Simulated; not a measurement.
**Band-structure calculation of SnSe$_{2}$ (part 1 of 2)**

SnSe$_{2}$ (3 atoms in the cell), computed with DFT, PBE with spin-orbit coupling, plane waves, PAW.

The structure derives from an entry of the Crystallography Open Database. The geometry comes from this level: r2scan-rvv10. Figures and captions count atoms from 1; the log counts them from 0 in places.

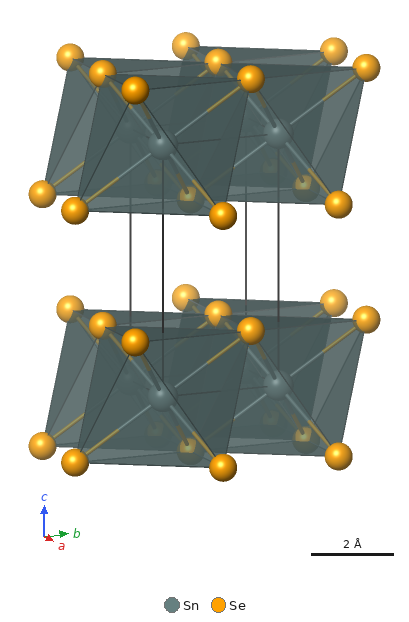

*The input geometry (polyhedral view of the cell of the calculation, seen slightly off an axis; polyhedra are completed across the faces of the cell).*

### Key numbers

```json
{"quantity": "outcome", "value": "converged"}
{"quantity": "space group (tolerance 0.01 Å)", "value": "P-3m1 (164)"}
{"quantity": "electrons treated", "value": "46"}
{"quantity": "free energy", "value": "−16965.8229 eV"}
{"quantity": "Fermi energy", "value": "8.197 eV"}
{"quantity": "band gap", "value": "0.60 eV"}
{"quantity": "net moment of the cell", "value": "0.00 μB"}
{"quantity": "integrated absolute moment", "value": "0.00 μB"}
{"quantity": "pressure", "value": "2.93 GPa"}
{"quantity": "largest force (length of the vector)", "value": "0.264 eV/Å"}
{"quantity": "hardware", "value": "2 threads of Intel Xeon (Sapphire Rapids), 64 GiB of memory available, shared host"}
{"quantity": "wall time", "value": "32 s (CPU time 61 s)"}
{"quantity": "peak memory", "value": "0.92 GiB"}
```

### The input
```yaml
crystal:
  lattice:
    - [3.8251636844, 0.0, 0.0]
    - [-1.9125818422, 3.3126889243, 0.0]
    - [0.0, 0.0, 6.2270591582]
  atoms:
    - { symbol: Sn, position: [0.0, 0.0, 0.0] }
    - { symbol: Se, position: [0.3333333333, 0.6666666667, 0.2530759] }
    - { symbol: Se, position: [0.6666666667, 0.3333333333, 0.7469241] }
kpoints:
  mp_grid: { grid: [12, 12, 4] }
  band_path:
    path:
      - [0.0, 0.0, 0.0]
      - [0.5, 0.0, 0.0]
      - [0.3333333333, 0.3333333333, 0.0]
      - [0.0, 0.0, 0.5]
      - [0.5, 0.0, 0.5]
      - [0.3333333333, 0.3333333333, 0.5]
      - [-0.088542, 0.171875, 0.0]
      - [0.0, 0.458333, 0.34375]
    npoints: 1
hamiltonian:
  xc: pbe
scf:
  occupations: { method: fermi_dirac, width: 0.02 }
  n_extra_bands: 8
magnetization:
  noncollinear: true
  spin_orbit: true
output:
  forces: true
  stress: true
  eigenvalues: true
  write_density: true
  write_potential: true
  elf: true
  volumetric_format: npy
```

Launched with:
```bash
dft run input.yaml --threads 2 --pin off --max-ram 2211MiB --backend cpu --events-out ev --progress --plain --runs-dir out
```

### Output
```
scf.n_extra_bands = 8 over 46 filled bands (N_el = 46.0): the run solves 54 bands
Engine: dft, x86_64-unknown-linux-gnu
Pseudopotentials: kind: paw_fr
Pseudopotential: Sn, paw_fr, valence charge 14, recommended cutoff 420 eV (normal), Sn.paw#standard-fr
Pseudopotential: Se, paw_fr, valence charge 16, recommended cutoff 420 eV (normal), Se.paw#standard-fr
Functional definition: PBE
  parameter kappa = 0.804
  parameter beta = 0.06672455060314922
  exchange = pbe_x(kappa = kappa, mu = beta*pi^2/3)
  correlation = pbe_c(beta = beta)
non-collinear run that drives no moment, with spin-orbit: no starting moment large enough to seed its density (crystal.atoms[].spin), no starting occupations that ask for one, no magnetisation constraint and no magnetic field, so the semilocal B_xc is pinned to zero
Crystal: 3 atoms, lattice volume = 78.907 Å³
Basis set: ecut = 420 eV, 1545 PW (Γ), exchange–correlation on 54×54×90 points (8 copies of the dense FFT grid, shifted against one another)
Bands: 54, of which v1, the nominal top of the filled ones, is band 46 counted from 1 (45 counted from 0)
Symmetry: 12 space group operations + 12 with time reversal
Magnetic group: BNS 164.86 (UNI 1316), of the structure as read, at distance tolerance 4.3e-5 Å
k-points: 69 of 576
Projection manifold: j_resolved (fully-relativistic pseudo-atomic orbitals)
Non-local potential: Sn, projectors of the file, l = 0: 2, l = 1: 4, l = 2: 4, l = 3: 4
Non-local potential: Se, projectors of the file, l = 0: 2, l = 1: 4, l = 2: 6, l = 3: 2
PAW form: soft (Blöchl's): semilocal exchange-correlation on the pseudo side does not see the compensation charge
PAW one-centre angular grid: Sn, 590 points (default); XC on 64 Gauss nodes
PAW one-centre angular grid: Se, 590 points (default); XC on 96 Gauss nodes
Initial density: superposition of atomic densities (chi_scale 0.1, normalization cell, long waves kept (reshape's long-wave potential 0.10 eV rms))
Initial wavefunctions: pseudopotential atomic-orbital guess
Functional: x = pbe(κ = 0.804, μ = 0.2195149727645171), c = pbe(β = 0.06672455060314922)
SCF iter   1: F=—  HF=-16966.221989 eV  |F-HF|=—  |Δ(HF+E_count)|=         —  Δρ=3.38e-2  dr2=1.59e0  dr2_m=0.00e0 (ungated)  ethr=3.10e-3  |M|=0.00e0 ∫|m|=0.00e0 μB  |m|>n=0.0e0 m-floor=0.0e0 τ_xc=0.0e0  β_m=0.30  ⟨swp⟩=8.8  Hψ=9119  notcnv=0
preconditioner: auto → Resta (q_TF=auto, 2.494 Å⁻¹)  ε∞=4.2  [insulator: Δε(μ)=0.576 eV  Ē_g=9.330 eV  σ=0.020 eV  W_gap=1.00  n_scr=22 (ndim 8)  ℏωp=16.7 eV  f_vac=0.045  D(μ)=0.00/eV (n_scr^D=0)  ε∞_Penn≈4.2]
spin=Noncollinear: Resta preconditioning applied to the charge; magnetization (m_x, m_y, m_z) channels mix plain (no charge-response kernel on spin).
SCF iter   2: F=—  HF=-16965.985906 eV  |F-HF|=—  |Δ(HF+E_count)|=   2.36e-1  Δρ=2.37e-2  dr2=6.60e-1  dr2_m=0.00e0 (ungated)  ethr=3.10e-3  |M|=0.00e0 ∫|m|=0.00e0 μB  |m|>n=0.0e0 m-floor=0.0e0 τ_xc=0.0e0  β_m=0.59  ⟨swp⟩=2.0  Hψ=2370  notcnv=0  defer=228
SCF iter   3: F=—  HF=-16965.822067 eV  |F-HF|=—  |Δ(HF+E_count)|=   1.64e-1  Δρ=5.22e-3  dr2=1.67e-2  dr2_m=0.00e0 (ungated)  ethr=1.44e-3  |M|=0.00e0 ∫|m|=0.00e0 μB  |m|>n=0.0e0 m-floor=0.0e0 τ_xc=0.0e0  β_m=0.68  ⟨swp⟩=2.8  Hψ=2358  notcnv=0  defer=228
SCF iter   4: F=—  HF=-16965.821736 eV  |F-HF|=—  |Δ(HF+E_count)|=   3.31e-4  Δρ=1.24e-3  dr2=1.66e-3  dr2_m=0.00e0 (ungated)  ethr=3.64e-5  |M|=0.00e0 ∫|m|=0.00e0 μB  |m|>n=0.0e0 m-floor=0.0e0 τ_xc=0.0e0  β_m=0.72  ⟨swp⟩=3.0  Hψ=3741  notcnv=0  defer=228
SCF iter   5: F=—  HF=-16965.822537 eV  |F-HF|=—  |Δ(HF+E_count)|=   8.01e-4  Δρ=5.08e-4  dr2=2.54e-4  dr2_m=0.00e0 (ungated)  ethr=3.61e-6  |M|=0.00e0 ∫|m|=0.00e0 μB  |m|>n=0.0e0 m-floor=0.0e0 τ_xc=0.0e0  β_m=0.86  ⟨swp⟩=2.1  Hψ=2607  notcnv=0  defer=228
SCF iter   6: F=—  HF=-16965.822889 eV  |F-HF|=—  |Δ(HF+E_count)|=   3.52e-4  Δρ=1.49e-4  dr2=2.03e-5  dr2_m=0.00e0 (ungated)  ethr=5.51e-7  |M|=0.00e0 ∫|m|=0.00e0 μB  |m|>n=0.0e0 m-floor=0.0e0 τ_xc=0.0e0  β_m=0.77  ⟨swp⟩=2.0  Hψ=3391  notcnv=0  defer=228
SCF iter   7: F=—  HF=-16965.822902 eV  |F-HF|=—  |Δ(HF+E_count)|=   1.33e-5  Δρ=5.80e-5  dr2=2.81e-6  dr2_m=0.00e0 (ungated)  ethr=4.40e-8  |M|=0.00e0 ∫|m|=0.00e0 μB  |m|>n=0.0e0 m-floor=0.0e0 τ_xc=0.0e0  β_m=0.88  ⟨swp⟩=2.0  Hψ=3395  notcnv=0  defer=228
SCF iter   8: F=—  HF=-16965.822911 eV  |F-HF|=—  |Δ(HF+E_count)|=   8.64e-6  Δρ=1.31e-5  dr2=3.22e-7  dr2_m=0.00e0 (ungated)  ethr=6.11e-9  |M|=0.00e0 ∫|m|=0.00e0 μB  |m|>n=0.0e0 m-floor=0.0e0 τ_xc=0.0e0  β_m=0.94  ⟨swp⟩=2.0  Hψ=2301  notcnv=0  defer=228
SCF iter   9: F=-16965.822911 eV  HF=-16965.822911 eV  |F-HF|=4.34e-8  |Δ(HF+E_count)|=   6.98e-7  Δρ=3.78e-6  dr2=1.87e-8  dr2_m=0.00e0 (ungated)  ethr=2.17e-10  |M|=0.00e0 ∫|m|=0.00e0 μB  |m|>n=0.0e0 m-floor=0.0e0 τ_xc=0.0e0  ⟨swp⟩=15.8  Hψ=13410  notcnv=0
SCF 1 converged in 9 iterations: F = -16965.822911 eV  dr2 = 1.87e-8
  greatest PAW one-centre occupation: 0.999 electrons in one spin orbital (limit 2), on the Se atom at site 2 (counted from 0), in its partial waves of l = 2
NSCF: frozen V_eff on 8 k-points
SCF converged after 9 iterations
Magnetization: |M| = 0.0000 μB,  M = (+0.0000, +0.0000, +0.0000) μB
Absolute magnetization: 0.0000 μB (∫|m|)
  site 0: m = (+0.0000, +0.0000, +0.0000) μB, |m| = 0.0000 μB  (R = 1.12 Å)
  site 1: m = (+0.0000, +0.0000, +0.0000) μB, |m| = 0.0000 μB  (R = 1.12 Å)
  site 2: m = (+0.0000, +0.0000, +0.0000) μB, |m| = 0.0000 μB  (R = 1.12 Å)
Free energy (F): -16965.822911 eV
Harris-Foulkes:  -16965.822911 eV  (|F-HF|=4.34e-8)
Internal energy: -16965.822911 eV  (E = F + TS)
E sigma→0 (E₀):  -16965.822911 eV
Fermi energy:    8.196713 eV
--- Per-component energies (eV) ---
  E_band       = -869.976288
  E_kinetic    = 425.228853
  E_local      = -6107.328441  (includes V_loc(G=0)·N_el)
  E_nonlocal   = -1221.739931
  E_hartree    = 3125.316888
  E_xc         = -590.116465
  E_vxc        = -291.429653  (∫ρ·V_xc dr)
  E_paw        = -7966.777251  (= ΣΔE_a)
  E_vpaw       = 74.657845  (= ΣTr[D̂ρ^β])
  E_aug_tail   = -0.001229  (compensation charges beyond the density's cutoff)
  E_ewald      = -4630.405336
  E_smearing   = -0.000000  (= −TS)
  E_closure    = -0.000000  (closes the sum)
  Σ components = -16965.822911   (vs F -16965.822911, Δ=0.00e0)
--- Forces (eV/Å), atoms counted from 1 ---
  atom   1  Sn     0.00000000    -0.00000000     0.00000000
  atom   2  Se     0.00000000     0.00000000     0.26387803
  atom   3  Se    -0.00000000    -0.00000000    -0.26387803
  max |Σ_I F_I| component: 2.31e-18 eV/Å
--- Stress (GPa, compression-positive) ---
        2.877286      -0.000000      -0.000000
       -0.000000       2.877286       0.000000
       -0.000000      -0.000000       3.024203
  P = ⅓ Tr σ = 2.9263 GPa (29.263 kbar)
--- Band table (eV; the first three rows and the last of 69) ---
  k-point 0: bands = ["-39.5075", "-39.5075", "-39.5074", "-39.5074", "-39.4826", "-39.4826", "-39.4823", "-39.4823", "-38.6192", "-38.6192", "-38.6191", "-38.6191", "-38.5983", "-38.5983", "-38.5979", "-38.5979", "-38.5869", "-38.5869", "-38.5866", "-38.5866", "-14.0053", "-14.0053", "-13.9838", "-13.9838", "-12.9828", "-12.9828", "-12.9530", "-12.9530", "-12.9440", "-12.9440", "-5.9707", "-5.9707", "-4.3522", "-4.3522", "1.6712", "1.6712", "6.9719", "6.9719", "7.3514", "7.3514", "7.3985", "7.3985", "7.6290", "7.6290", "7.7494", "7.7494", "8.8188", "8.8188", "10.8264", "10.8264", "12.2453", "12.2453", "12.6648", "12.6648"]
  k-point 1: bands = ["-39.5075", "-39.5075", "-39.5074", "-39.5074", "-39.4826", "-39.4826", "-39.4823", "-39.4823", "-38.6192", "-38.6192", "-38.6191", "-38.6191", "-38.5982", "-38.5982", "-38.5979", "-38.5979", "-38.5869", "-38.5869", "-38.5867", "-38.5867", "-14.0053", "-14.0053", "-13.9838", "-13.9838", "-12.9827", "-12.9827", "-12.9530", "-12.9530", "-12.9439", "-12.9439", "-5.8897", "-5.8897", "-4.5142", "-4.5142", "2.0532", "2.0532", "6.4672", "6.4672", "7.0727", "7.0727", "7.3372", "7.3372", "7.4378", "7.4378", "7.7193", "7.7193", "9.6978", "9.6978", "10.8095", "10.8095", "12.1210", "12.1210", "12.5275", "12.5275"]
  k-point 2: bands = ["-39.5074", "-39.5074", "-39.5074", "-39.5074", "-39.4825", "-39.4825", "-39.4824", "-39.4824", "-38.6192", "-38.6192", "-38.6191", "-38.6191", "-38.5981", "-38.5981", "-38.5980", "-38.5980", "-38.5868", "-38.5868", "-38.5867", "-38.5867", "-14.0053", "-14.0053", "-13.9838", "-13.9838", "-12.9827", "-12.9827", "-12.9530", "-12.9530", "-12.9439", "-12.9439", "-5.7896", "-5.7896", "-4.6907", "-4.6907", "2.5315", "2.5315", "5.6701", "5.6701", "6.9854", "6.9854", "7.2969", "7.2969", "7.5092", "7.5092", "7.7894", "7.7894", "10.2533", "10.2533", "10.7339", "10.7339", "12.0026", "12.0026", "12.3981", "12.3981"]
  k-point 68: bands = ["-39.5072", "-39.5072", "-39.5071", "-39.5071", "-39.4824", "-39.4824", "-39.4824", "-39.4824", "-38.6188", "-38.6188", "-38.6188", "-38.6188", "-38.5981", "-38.5981", "-38.5981", "-38.5981", "-38.5866", "-38.5866", "-38.5866", "-38.5866", "-13.9979", "-13.9979", "-13.9914", "-13.9914", "-12.9783", "-12.9783", "-12.9724", "-12.9724", "-12.9295", "-12.9295", "-3.9717", "-3.9717", "-3.9598", "-3.9598", "0.5937", "0.5937", "3.7300", "3.7300", "3.7339", "3.7339", "4.1917", "4.1917", "7.3440", "7.3440", "7.4347", "7.4347", "10.1230", "10.1230", "12.2215", "12.2215", "12.4083", "12.4083", "13.8429", "13.8429"]
```

### File rho_z.tsv
```
# z_ang	rho[e/angstrom^3]	m_x[e/angstrom^3]	m_y[e/angstrom^3]	m_z[e/angstrom^3]	m_norm[e/angstrom^3]
# format = dft-planar-average/11
# lattice	3.825163684	0.000000000	0.000000000
# lattice	-1.912581842	3.312688924	0.000000000
# lattice	0.000000000	0.000000000	6.227059158
# sites	3
# site	50	0.000000000	0.000000000	0.000000000
# site	34	0.000000000	2.208459283	1.575918601
# site	34	1.912581842	1.104229641	4.651140557
0.000000	1.060693e0	0.000000e0	0.000000e0	0.000000e0	0.000000e0
0.138379	9.891981e-1	0.000000e0	0.000000e0	0.000000e0	0.000000e0
0.276758	8.131726e-1	0.000000e0	0.000000e0	0.000000e0	0.000000e0
0.415137	6.142916e-1	0.000000e0	0.000000e0	0.000000e0	0.000000e0
0.553516	4.605054e-1	0.000000e0	0.000000e0	0.000000e0	0.000000e0
0.691895	3.742870e-1	0.000000e0	0.000000e0	0.000000e0	0.000000e0
0.830275	3.504230e-1	0.000000e0	0.000000e0	0.000000e0	0.000000e0
0.968654	3.929589e-1	0.000000e0	0.000000e0	0.000000e0	0.000000e0
1.107033	5.338287e-1	0.000000e0	0.000000e0	0.000000e0	0.000000e0
1.245412	8.226520e-1	0.000000e0	0.000000e0	0.000000e0	0.000000e0
1.383791	1.230308e0	0.000000e0	0.000000e0	0.000000e0	0.000000e0
1.522170	1.534324e0	0.000000e0	0.000000e0	0.000000e0	0.000000e0
1.660549	1.477002e0	0.000000e0	0.000000e0	0.000000e0	0.000000e0
```
